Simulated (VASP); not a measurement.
Input of the run:

POSCAR:
```
La2O3
1.0
    6.2667802772      0.0000000000      0.0000000000
   -3.1333901386      5.4271909200      0.0000000000
    0.0000000000      0.0000000000      3.2997660000
La O
2 3
Direct
    0.6666666667      0.3333333333      0.5000000000
    0.3333333333      0.6666666667      0.5000000000
    0.5080139900      0.0000000000      0.0000000000
    0.0000000000      0.5080139900      0.0000000000
    0.4919860100      0.4919860100      0.0000000000
```

INCAR.step1:
```
SYSTEM = La2O3
PREC = Accurate
ENCUT = 520
EDIFF = 1E-6
ISMEAR = 0
SIGMA = 0.02
LREAL = .FALSE.
LASPH = .TRUE.
NELM = 80
ALGO = Normal
ISIF = 2
LWAVE = .FALSE.
LCHARG = .TRUE.
LMAXMIX = 6
GGA = PS
```

KPOINTS.step1:
```
Automatic mesh
0
G
  5 5 8
  0 0 0
```

INCAR.step2:
```
SYSTEM = La2O3
PREC = Accurate
ENCUT = 520
EDIFF = 1E-6
ISMEAR = -5
SIGMA = 0.02
LREAL = .FALSE.
LASPH = .TRUE.
NELM = 80
ALGO = Normal
ISIF = 2
LWAVE = .FALSE.
LCHARG = .FALSE.
LMAXMIX = 6
GGA = PS
LORBIT = 11
NEDOS = 1001
ICHARG = 11
```

KPOINTS.step2:
```
Automatic mesh
0
G
  8 8 12
  0 0 0
```

System: La2O3, space group P-62m (No. 189), 5 atoms in the cell.

Computed with VASP: PBEsol, VASP PAW PBE potentials, release 64 (La, O), no spin polarisation, no spin-orbit coupling, 5×5×8 k mesh in the self-consistent step, 520 eV cutoff.

What will the density of states look like?

There is a gap; over the k points computed it is 1.46 eV. By projected weight, the top eV of the valence band is O p (86 %); the bottom eV of the conduction band is La d (80 %) and La f (14 %). The gap is of charge-transfer type, from anion p to metal d states. The tallest peak in the window is at −2.0 eV; by projected weight it is O p (83 %).

The density of states was taken on a 8×8×12 mesh with the tetrahedron method. The PAW data sets were made with another functional. Spin-orbit coupling is left out, which matters for La. Semilocal functionals put the empty 4f levels of La too low. LDA, GGA and most meta-GGA functionals understate gaps. The usual form of La2O3 is the A type (P-3m1).

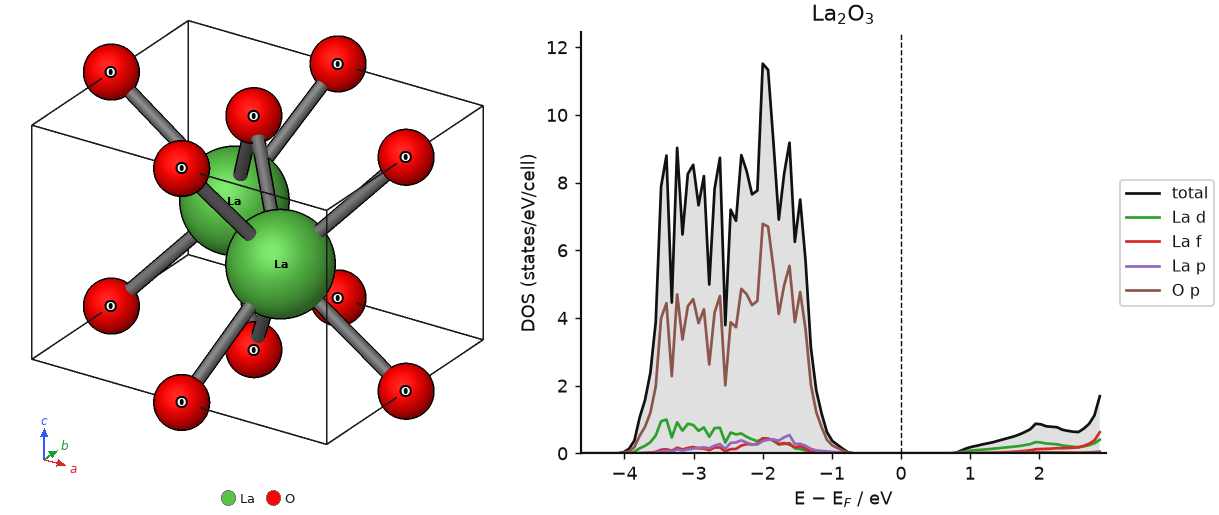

Density of states, beside the structure. Energies are counted from the Fermi level, put mid-gap where there is a gap. The partial curves are projected inside the PAW spheres; the rest of the total lies in parts that aren't drawn and between the spheres.

Time and hardware: the VASP run behind this (5 atoms in its input) took 4.1 min on one MPI rank of Intel Xeon Platinum 8259CL (Skylake/Cascade Lake). Launch command: `mpirun -np 1 vasp_std > vasp.out`. The host was shared with other jobs, which can slow a run.
